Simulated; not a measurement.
**InN: density, localisation and related maps**

Input

```
crystal:
  lattice:
    - [3.53300000001, 0.0, 0.0]
    - [-1.76650000001, 3.05966775158, 0.0]
    - [0.0, 0.0, 5.693]
  atoms:
    - { symbol: In, position: [0.333333333333, 0.666666666667, 0.0] }
    - { symbol: In, position: [0.666666666667, 0.333333333333, 0.5] }
    - { symbol: "N", position: [0.333333333333, 0.666666666667, 0.375] }
    - { symbol: "N", position: [0.666666666667, 0.333333333333, 0.875] }
kpoints:
  mp_grid: { grid: [10, 10, 6] }
scf:
  occupations: { method: fermi_dirac, width: 0.1 }
hamiltonian:
  xc: pbesol
  pseudopotentials: { kind: paw }
relax:
  f_tol: 0.002
  max_steps: 80
  cell: {}
output:
  forces: true
  stress: true
  write_density: true
  write_potential: true
  elf: true
  volumetric_format: npy
```

Run with:

```sh
dft run input.yaml --threads 2 --pin off --max-ram 5120MiB --backend cpu --events-out ev --progress --plain --runs-dir out
```

Below, planes, directions and counts refer to the conventional cell (a = 3.54 Å, b = 3.54 Å, c = 5.71 Å, α = 90.00°, β = 90.00°, γ = 120.00°).

The fields are those of the relaxed geometry.

Space group P6₃mc.

All numbers below come from DFT, PBEsol, PAW with the program's default frozen-core files, scalar-relativistic; relaxation of cell and atoms.

The density is the valence pseudo-density of a PAW calculation; it isn't the true density close to the nuclei.

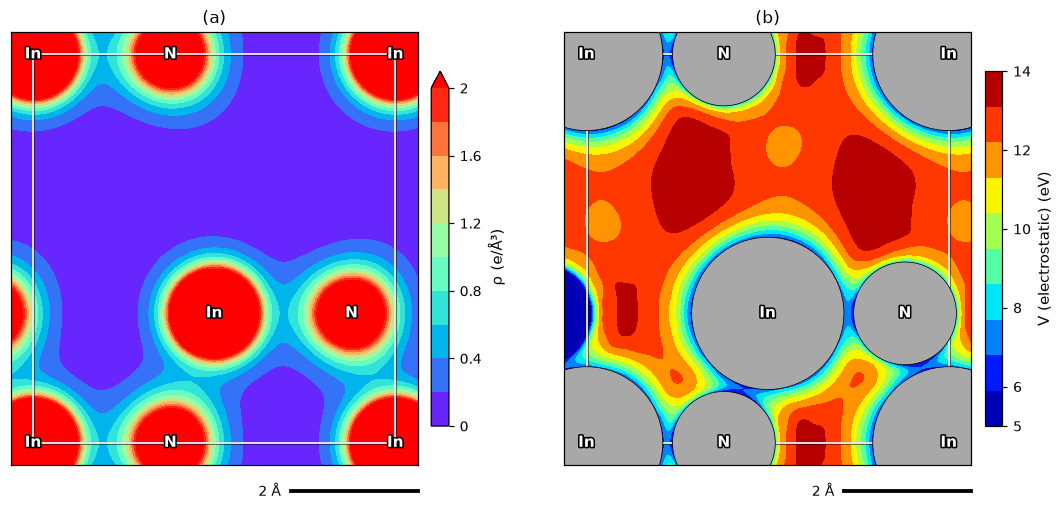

Figure 1. (a) valence electron density; (b) electrostatic potential energy of an electron on the (110) plane of the conventional cell. Grey discs cover the atomic cores in the potential map.

Question: Read the bonding off the picture.

Answer: The plane passes through In and N nuclei. In–N (2.16 Å): ρ at the midpoint is about 0.59 e/Å³. Between the atoms the lowest density in this plane is 0.02 e/Å³. Outside the cores the potential energy rises away from the atoms and is highest about 2.1 Å from the nearest atoms; its zero is arbitrary.

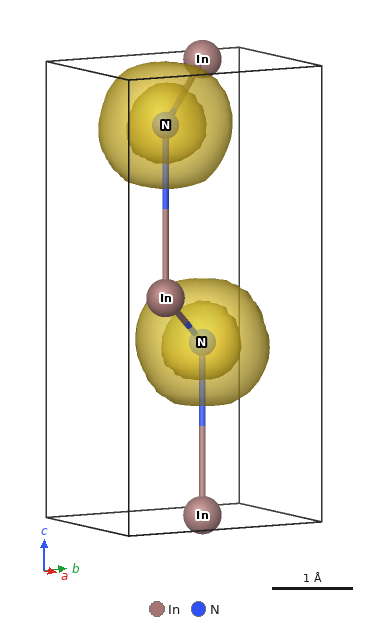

Figure 2. Isosurface of the ELF at 0.75 (yellow), seen at an oblique angle. Only the valence region is drawn (cores and ρ < 0.01 e/Å³ removed). Sticks mark near contacts.

Question: Identify the bonds, lone pairs and shells in this picture.

Answer: At this value the surface marks out two regions wrapped around N (the valence shell of each), counted in one cell of 4 atoms. Any copies at cell faces, edges or corners count once. Profiles from the grid: In–N (2.16 Å): the ELF peaks at about 0.85 in the valence shell of N, 0.7 Å from its nucleus, and is about 0.25 at the midpoint: no shared electron pair shows on this line.

Question: Metal or insulator at this level of theory?

Answer: It is metallic or semimetallic at this level of theory: no gap opens.

A run of the PBEsol relaxation behind this (4 atoms in its input) took 15 s (wall time) on 2 threads of Arm Neoverse V2, with a peak memory of 0.4 GiB. The host was shared with other jobs. The program was a development build.
